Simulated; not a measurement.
# Geometry relaxation, with input and output: P (part 1 of 2)

The run: geometry relaxation of P (slab, 8 atoms in the cell). Method and program: DFT PBE+D3(BJ), scalar-relativistic, plane waves, PAW, no spin polarisation.

The structure derives from an entry of the Crystallography Open Database. The input holds or restrains some coordinates. It belongs to a series of runs on one base structure; here: clean slab, lower half held.

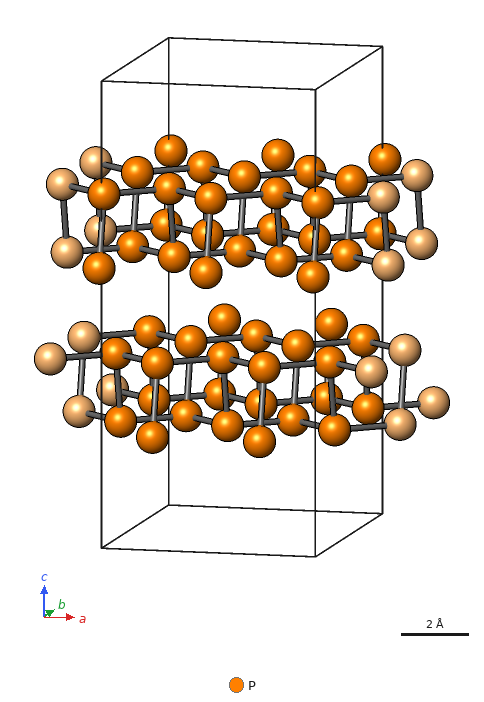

The input geometry (ball-and-stick view of the 2 × 2 repeat of the cell, with the vacuum cut short, seen slightly off an axis; neighbours outside the cell are drawn fainter). An atom can appear more than once, as a periodic image. Near neighbours in the periodic cell (some may lie outside the picture): P has 3 P at 2.23 to 2.25 Å.

Input
```yaml
crystal:
  lattice:
    - [3.3225242949, 0.0, 0.0]
    - [0.0, 4.1668621241, 0.0]
    - [0.0, 0.0, 24.2641153213]
  atoms:
    - { symbol: P, position: [0.5, 0.9280971978, 0.3503115563] }
    - { symbol: P, position: [0.0, 0.5719028022, 0.3503115563] }
    - { symbol: P, position: [0.5, 0.0719028022, 0.4396762377] }
    - { symbol: P, position: [0.0, 0.4280971978, 0.4396762377] }
    - { symbol: P, position: [0.0, 0.9280971978, 0.5603237623] }
    - { symbol: P, position: [0.5, 0.5719028022, 0.5603237623] }
    - { symbol: P, position: [0.0, 0.0719028022, 0.6496884437] }
    - { symbol: P, position: [0.5, 0.4280971978, 0.6496884437] }
basis:
  ecutwfc: 420
kpoints:
  mp_grid: { grid: [9, 7, 1] }
hamiltonian:
  xc: pbe
  dispersion: d3bj
scf:
  occupations: { method: gaussian, width: 0.1 }
output:
  forces: true
  eigenvalues: true
  write_density: true
  write_potential: true
  elf: true
  volumetric_format: npy
relax:
  adjacent_minimum: "off"
  f_tol: 0.03
  max_steps: 70
  constraints: [{ sites: [0, 1, 2, 3] }]
efield:
  axis: 3
  dipole_correction: true
  ramp_width: 0.04
```

Launch command:
```bash
dft run input.yaml --threads 1 --pin off --max-ram 2560MiB --backend cpu --events-out ev --progress --plain --runs-dir out
```

What the program printed
```
Engine: dft, aarch64-unknown-linux-gnu
Pseudopotentials: kind: paw
Pseudopotential: P, paw, valence charge 5, recommended cutoff 420 eV (normal), P.paw
Functional definition: PBE
  parameter kappa = 0.804
  parameter beta = 0.06672455060314922
  exchange = pbe_x(kappa = kappa, mu = beta*pi^2/3)
  correlation = pbe_c(beta = beta)
Crystal: 8 atoms, lattice volume = 335.925 Å³
Basis set: ecut = 420 eV, 6535 PW (Γ), exchange–correlation on 48×60×360 points (8 copies of the dense FFT grid, shifted against one another)
Bands: 28, of which v1, the nominal top of the filled ones, is band 20 counted from 1 (19 counted from 0)
Symmetry: 4 space group operations
k-points: 20 of 63
Non-local potential: P, projectors of the file, l = 0: 2, l = 1: 2, l = 2: 2
PAW form: soft (Blöchl's): semilocal exchange-correlation on the pseudo side does not see the compensation charge
PAW one-centre angular grid: P, 110 points (default); XC on 64 Gauss nodes
Initial density: superposition of atomic densities (neutral atoms: chi_scale 0, normalization atom), corrected by the library's trained network
Initial wavefunctions: pseudopotential atomic-orbital guess
Functional: x = pbe(κ = 0.804, μ = 0.2195149727645171), c = pbe(β = 0.06672455060314922)
SCF iter   1: F=—  HF=-6047.731034 eV  |F-HF|=—  |Δ(HF+E_count)|=         —  Δρ=1.97e-3  dr2=6.45e-2  ethr=1.77e-3  p=-0.000 e·Å  D=-2.09e-14 V/Å  ΔV_dip=0.00 eV  dr2_dipole=1.06e-7  V_vac-E_F(+/−)=4.15/4.15 eV  ⟨swp⟩=9.4  Hψ=3790  notcnv=0
efield: sawtooth ramp at fractional position 0.9800 (placed from the atoms, in the widest stretch of the axis that holds none; the zero of the levels goes with the place), width 0.0400; the density the first Hamiltonian is built on has a dipole p = -0.000 e·Å; the dipole correction subtracts the counter field D = -2.09e-14 V/Å, which shifts the + side's vacuum level by +0.00 eV against the − side's; the planar-averaged density in the ramp window peaks in size at 2.2e-6 e/Å³
preconditioner: auto → LDOS  [insulator: Δε(μ)=0.098 eV  Ē_g=8.968 eV  σ=0.100 eV  W_gap=0.51  n_scr=38 (ndim 8)  ℏωp=12.8 eV  f_vac=0.534  D(μ)=0.69/eV (n_scr^D=4)  ε∞_Penn≈3.0  β→1.0]
SCF iter   2: F=—  HF=-6047.747143 eV  |F-HF|=—  |Δ(HF+E_count)|=   1.61e-2  Δρ=2.09e-3  dr2=1.77e-1  ethr=1.61e-4  p=0.000 e·Å  D=2.89e-5 V/Å  ΔV_dip=-0.00 eV  dr2_dipole=1.31e-7  V_vac-E_F(+/−)=4.52/4.52 eV  ⟨swp⟩=3.5  Hψ=1245  notcnv=0  defer=47
SCF iter   3: F=—  HF=-6047.727248 eV  |F-HF|=—  |Δ(HF+E_count)|=   1.99e-2  Δρ=3.40e-4  dr2=3.10e-3  ethr=1.61e-4  p=0.000 e·Å  D=2.06e-5 V/Å  ΔV_dip=-0.00 eV  dr2_dipole=4.13e-8  V_vac-E_F(+/−)=4.38/4.38 eV  ⟨swp⟩=2.1  Hψ=748  notcnv=0  defer=47
SCF iter   4: F=—  HF=-6047.727090 eV  |F-HF|=—  |Δ(HF+E_count)|=   1.58e-4  Δρ=1.35e-4  dr2=1.30e-4  ethr=7.75e-6  p=0.000 e·Å  D=2.45e-7 V/Å  ΔV_dip=-0.00 eV  dr2_dipole=7.63e-11  V_vac-E_F(+/−)=4.39/4.39 eV  ⟨swp⟩=2.5  Hψ=923  notcnv=0  defer=9
iter 5 did not close the SCF: its close was put off for the readings that it lacked (scf_convergence_deferred on its scf_iter line)
SCF iter   5: F=-6047.727045 eV  HF=-6047.727048 eV  |F-HF|=3.39e-6  |Δ(HF+E_count)|=   4.14e-5  Δρ=2.73e-5  dr2=5.35e-6  ethr=3.25e-7  p=0.000 e·Å  D=2.73e-6 V/Å  ΔV_dip=-0.00 eV  dr2_dipole=5.11e-10  V_vac-E_F(+/−)=4.39/4.39 eV  ⟨swp⟩=2.2  Hψ=874  notcnv=0  defer=9
SCF iter   6: F=-6047.727046 eV  HF=-6047.727048 eV  |F-HF|=2.04e-6  |Δ(HF+E_count)|=   2.60e-7  Δρ=1.58e-5  dr2=2.58e-6  ethr=1.34e-8  p=0.000 e·Å  D=7.64e-7 V/Å  ΔV_dip=-0.00 eV  dr2_dipole=5.66e-11  V_vac-E_F(+/−)=4.39/4.39 eV  ⟨swp⟩=17.6  Hψ=6247  notcnv=0
SCF 1 converged in 6 iterations: F = -6047.727046 eV  dr2 = 2.58e-6
  greatest PAW one-centre occupation: 0.811 electrons in one spin orbital (limit 2), on the P atom at site 7 (counted from 0), in its partial waves of l = 0
relax step   1: F+E_penalty+E_count = -6047.72704602 eV  Δ(F+E_penalty+E_count) = +0.000e0 eV  max|allowed force component| = 9.962e-2 eV/Å  Δτ_max = 0.0000 Å  (6 SCF iters, dr2 threshold 2.25e-5 eV, accepted)
Initial density: handed on by an earlier stage of this run
Initial wavefunctions: those handed on with the density
iter 1 solved again at ethr=1.60e-5 eV; its pass at ethr=3.10e-3 eV (dr2=6.41e-3 eV) is discarded
SCF iter   1: F=—  HF=-6047.727594 eV  |F-HF|=—  |Δ(HF+E_count)|=         —  Δρ=1.82e-3  dr2=6.37e-3  ethr=1.60e-5  p=0.000 e·Å  D=6.82e-7 V/Å  ΔV_dip=-0.00 eV  dr2_dipole=1.54e-4  V_vac-E_F(+/−)=4.37/4.37 eV  ⟨swp⟩=2.0  Hψ=2488  notcnv=0  defer=52
efield: sawtooth ramp at fractional position 0.9800 (handed on by an earlier solve), width 0.0400; the density the first Hamiltonian is built on has a dipole p = 0.000 e·Å; the dipole correction subtracts the counter field D = 6.82e-7 V/Å, which shifts the + side's vacuum level by -0.00 eV against the − side's; the planar-averaged density in the ramp window peaks in size at 2.5e-7 e/Å³
preconditioner: auto → LDOS  [insulator: Δε(μ)=0.125 eV  Ē_g=8.985 eV  σ=0.100 eV  W_gap=0.62  n_scr=38 (ndim 8)  ℏωp=12.8 eV  f_vac=0.534  D(μ)=0.69/eV (n_scr^D=4)  ε∞_Penn≈3.0  β→1.0]
SCF iter   2: F=—  HF=-6047.727298 eV  |F-HF|=—  |Δ(HF+E_count)|=   2.96e-4  Δρ=3.55e-4  dr2=1.47e-3  ethr=1.59e-5  p=0.002 e·Å  D=1.21e-3 V/Å  ΔV_dip=-0.03 eV  dr2_dipole=1.15e-4  V_vac-E_F(+/−)=4.35/4.38 eV  ⟨swp⟩=2.2  Hψ=814  notcnv=0  defer=52
SCF iter   3: F=—  HF=-6047.727126 eV  |F-HF|=—  |Δ(HF+E_count)|=   1.73e-4  Δρ=1.91e-4  dr2=9.35e-4  ethr=3.67e-6  p=-0.001 e·Å  D=-4.85e-4 V/Å  ΔV_dip=0.01 eV  dr2_dipole=3.64e-5  V_vac-E_F(+/−)=4.39/4.38 eV  ⟨swp⟩=2.1  Hψ=821  notcnv=0  defer=52
SCF iter   4: F=—  HF=-6047.727012 eV  |F-HF|=—  |Δ(HF+E_count)|=   1.14e-4  Δρ=7.89e-5  dr2=5.65e-5  ethr=2.34e-6  p=-0.000 e·Å  D=-2.09e-4 V/Å  ΔV_dip=0.01 eV  dr2_dipole=5.10e-6  V_vac-E_F(+/−)=4.39/4.38 eV  ⟨swp⟩=2.0  Hψ=623  notcnv=0  defer=52
SCF iter   5: F=—  HF=-6047.727124 eV  |F-HF|=—  |Δ(HF+E_count)|=   1.12e-4  Δρ=1.99e-5  dr2=5.23e-6  ethr=1.41e-7  p=-0.000 e·Å  D=-4.86e-5 V/Å  ΔV_dip=0.00 eV  dr2_dipole=1.89e-7  V_vac-E_F(+/−)=4.38/4.38 eV  ⟨swp⟩=2.6  Hψ=897  notcnv=0  defer=52
SCF iter   6: F=—  HF=-6047.727123 eV  |F-HF|=—  |Δ(HF+E_count)|=   6.58e-7  Δρ=4.67e-6  dr2=2.91e-7  ethr=1.31e-8  p=-0.000 e·Å  D=-3.25e-5 V/Å  ΔV_dip=0.00 eV  dr2_dipole=3.87e-8  V_vac-E_F(+/−)=4.38/4.38 eV  ⟨swp⟩=2.1  Hψ=723  notcnv=0  defer=52
SCF iter   7: F=-6047.727123 eV  HF=-6047.727123 eV  |F-HF|=9.01e-9  |Δ(HF+E_count)|=   3.34e-8  Δρ=1.05e-6  dr2=2.96e-9  ethr=2.50e-10  p=-0.000 e·Å  D=-1.59e-5 V/Å  ΔV_dip=0.00 eV  dr2_dipole=7.90e-11  V_vac-E_F(+/−)=4.38/4.38 eV  ⟨swp⟩=19.9  Hψ=5628  notcnv=0
SCF 2 converged in 7 iterations: F = -6047.727123 eV  dr2 = 2.96e-9
  greatest PAW one-centre occupation: 0.812 electrons in one spin orbital (limit 2), on the P atom at site 3 (counted from 0), in its partial waves of l = 0
relax step   2: F+E_penalty+E_count = -6047.72712342 eV  Δ(F+E_penalty+E_count) = -7.740e-5 eV  max|allowed force component| = 3.215e-2 eV/Å  Δτ_max = 0.0429 Å  (7 SCF iters, accepted)
SCF iter   1: F=—  HF=-6047.727894 eV  |F-HF|=—  |Δ(HF+E_count)|=         —  Δρ=1.35e-3  dr2=3.51e-3  ethr=8.58e-5  p=-0.000 e·Å  D=-1.58e-5 V/Å  ΔV_dip=0.00 eV  dr2_dipole=6.09e-5  V_vac-E_F(+/−)=4.39/4.39 eV  ⟨swp⟩=4.0  Hψ=1824  notcnv=0  defer=52
efield: sawtooth ramp at fractional position 0.9800 (handed on by an earlier solve), width 0.0400; the density the first Hamiltonian is built on has a dipole p = -0.000 e·Å; the dipole correction subtracts the counter field D = -1.58e-5 V/Å, which shifts the + side's vacuum level by +0.00 eV against the − side's; the planar-averaged density in the ramp window peaks in size at 1.9e-7 e/Å³
preconditioner: auto → LDOS  [insulator: Δε(μ)=0.124 eV  Ē_g=8.985 eV  σ=0.100 eV  W_gap=0.62  n_scr=38 (ndim 8)  ℏωp=12.8 eV  f_vac=0.532  D(μ)=0.65/eV (n_scr^D=4)  ε∞_Penn≈3.0  β→1.0]
SCF iter   2: F=—  HF=-6047.727782 eV  |F-HF|=—  |Δ(HF+E_count)|=   1.12e-4  Δρ=2.73e-4  dr2=1.08e-3  ethr=8.78e-6  p=-0.002 e·Å  D=-8.86e-4 V/Å  ΔV_dip=0.02 eV  dr2_dipole=6.14e-5  V_vac-E_F(+/−)=4.41/4.39 eV  ⟨swp⟩=2.9  Hψ=1145  notcnv=0  defer=52
SCF iter   3: F=—  HF=-6047.727691 eV  |F-HF|=—  |Δ(HF+E_count)|=   9.04e-5  Δρ=1.70e-4  dr2=7.90e-4  ethr=2.70e-6  p=0.001 e·Å  D=4.84e-4 V/Å  ΔV_dip=-0.01 eV  dr2_dipole=3.39e-5  V_vac-E_F(+/−)=4.37/4.39 eV  ⟨swp⟩=2.0  Hψ=793  notcnv=0  defer=52
SCF iter   4: F=—  HF=-6047.727599 eV  |F-HF|=—  |Δ(HF+E_count)|=   9.23e-5  Δρ=7.18e-5  dr2=7.70e-5  ethr=1.98e-6  p=0.000 e·Å  D=2.01e-4 V/Å  ΔV_dip=-0.00 eV  dr2_dipole=5.38e-6  V_vac-E_F(+/−)=4.38/4.39 eV  ⟨swp⟩=2.1  Hψ=607  notcnv=0  defer=52
SCF iter   5: F=—  HF=-6047.727698 eV  |F-HF|=—  |Δ(HF+E_count)|=   9.87e-5  Δρ=1.87e-5  dr2=6.72e-6  ethr=1.93e-7  p=0.000 e·Å  D=2.22e-5 V/Å  ΔV_dip=-0.00 eV  dr2_dipole=2.37e-7  V_vac-E_F(+/−)=4.39/4.39 eV  ⟨swp⟩=2.5  Hψ=802  notcnv=0  defer=52
SCF iter   6: F=—  HF=-6047.727697 eV  |F-HF|=—  |Δ(HF+E_count)|=   8.71e-7  Δρ=4.39e-6  dr2=2.83e-7  ethr=1.68e-8  p=-0.000 e·Å  D=-1.89e-6 V/Å  ΔV_dip=0.00 eV  dr2_dipole=3.45e-8  V_vac-E_F(+/−)=4.39/4.39 eV  ⟨swp⟩=2.1  Hψ=777  notcnv=0  defer=52
SCF iter   7: F=-6047.727697 eV  HF=-6047.727697 eV  |F-HF|=5.76e-9  |Δ(HF+E_count)|=   2.66e-8  Δρ=9.68e-7  dr2=3.30e-9  ethr=2.50e-10  p=-0.000 e·Å  D=-1.85e-5 V/Å  ΔV_dip=0.00 eV  dr2_dipole=1.06e-10  V_vac-E_F(+/−)=4.39/4.39 eV  ⟨swp⟩=19.6  Hψ=5484  notcnv=0
SCF 3 converged in 7 iterations: F = -6047.727697 eV  dr2 = 3.30e-9
  greatest PAW one-centre occupation: 0.811 electrons in one spin orbital (limit 2), on the P atom at site 1 (counted from 0), in its partial waves of l = 0
relax step   3: F+E_penalty+E_count = -6047.72769683 eV  Δ(F+E_penalty+E_count) = -5.734e-4 eV  max|allowed force component| = 2.146e-2 eV/Å  Δτ_max = 0.0317 Å  (7 SCF iters, accepted)
```

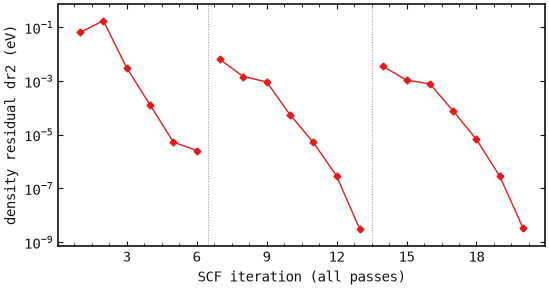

Convergence of the self-consistent field: density residual dr2 against the SCF iteration. The dotted lines part the SCF passes of the relaxation: geometry steps, rejected trials and re-solves on a re-selected basis. The passes take 6, 7 and 7 iterations.

Run time: a run of the PBE+D3(BJ) relaxation behind this (8 atoms in its input) took 1.7 min of wall time on one thread of Arm Neoverse N1, with a peak memory of 0.5 GiB. The host was shared with other jobs. The program was a development build.
